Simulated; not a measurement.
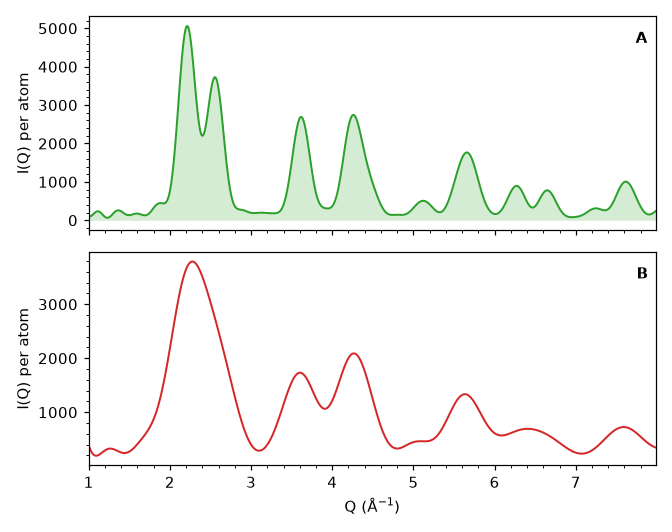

X-ray scattering of spheres cut from the crystal structure of DyN (Fm-3m, a = 4.905 Å, b = 4.905 Å, c = 4.905 Å, α = 90.00°, β = 90.00°, γ = 90.00°), calculated atom by atom with the Debye equation (B = 0.5 Å², no relaxation of the surface). Basis of the simulation: the input geometry of an electronic-structure calculation (not necessarily at equilibrium).

Question: The spheres are 14 and 28 Å across. Which curve is which?

Answer: curve A: 28 Å (751 atoms); curve B: 14 Å (93 atoms). Peak widths go roughly as 2π/D, so the largest sphere has the sharpest peaks.

Question: Index the main peaks of the largest sphere.

Answer: Q ≈ 2.21 Å⁻¹: 111; Q ≈ 2.56 Å⁻¹: 200; Q ≈ 3.62 Å⁻¹: 220; Q ≈ 4.26 Å⁻¹: 311; Q ≈ 5.12 Å⁻¹: 400; Q ≈ 5.66 Å⁻¹: 331 + 420.

Cost: the run behind this (2 atoms in its input) took 1.4 s (wall time) on 2 threads (processor not recorded). The program was a development build.
